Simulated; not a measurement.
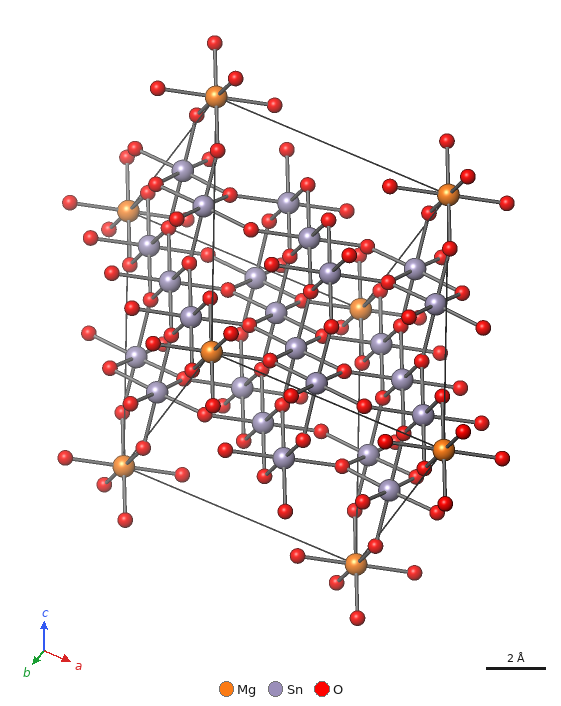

The crystal in a ball-and-stick representation, seen from a general direction. The box is the simulation cell; atoms on or close to its faces, edges and corners are drawn wherever they repeat. Some atoms of the next cells are drawn as well.

What is this?

Chemical formula MgSn15O32. In the cell are 1 Mg, 15 Sn, 32 O, which makes 1 formula unit. The Mg atoms are each bonded to six O in a distorted octahedral arrangement at about 2.1 Å. The coordination shell of Sn holds six O in a distorted octahedral arrangement at about 2.1 Å. The bonds build a three-dimensional framework.

The structure comes from a structure listed in the Materials Project, repeated into a supercell with a point defect put in. The atoms were relaxed in a fixed cell with the program, DFT PBE, scalar-relativistic, plane waves, PAW.

Cost: the PBE relaxation behind this (48 atoms in its input) needed 1.7 min on 4 threads of Arm Neoverse V1, with a peak memory of 2.8 GiB. The host was shared, so the time is rough. The program was a development build.
